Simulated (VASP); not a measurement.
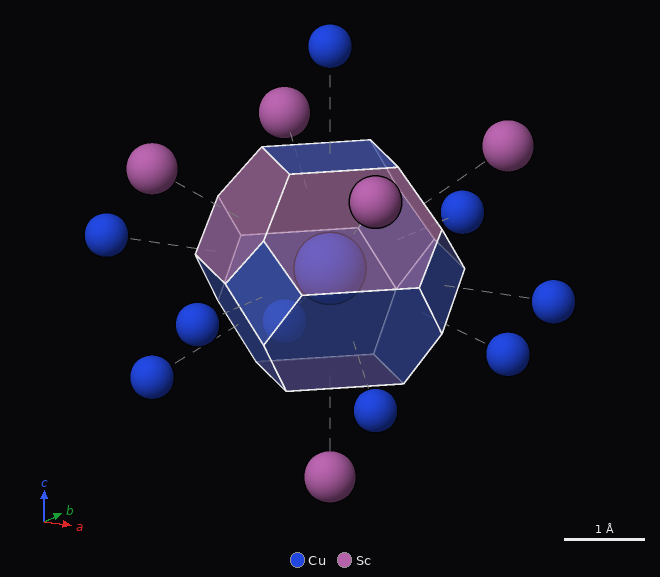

Voronoi–Dirichlet polyhedron, computed geometrically; every face belongs to one neighbour and no atomic radii are used. Central atom: Cu (4e) in ScCu2; faces take the colour of the neighbour behind them. Origin: a cell listed in the Materials Project, as set up for an electronic-structure calculation.

ScCu2, space group I4/mmm (No. 139), a = 3.276 Å, b = 3.276 Å, c = 8.326 Å, α = 90.00°, β = 90.00°, γ = 90.00°

```csv
site,Wyckoff,x,y,z
Cu,4e,0.0000,0.0000,0.3262
Sc,2a,0.0000,0.0000,0.0000
```

How many faces does the cell have, and of which kinds?

Answer. 14 faces, index ⟨0,6,0,8⟩: topologically a truncated octahedron, as in the body-centred cubic structure.

Tabulate the neighbours by distance and solid angle.

Answer.
```csv
neighbour,faces,distance (Å),solid angle (% of sphere)
Cu,4,2.64,40.5
Sc,5,2.72,44.9
Cu,1,2.89,6.2
Cu,4,3.28,8.4
```

The PBE single point behind this (3 atoms in its input) took 2.1 min (wall time) on one MPI rank of Intel Xeon 6975P-C (Granite Rapids). Launch command: `mpirun -np 1 vasp_std > vasp.out`. The host was shared with other jobs.
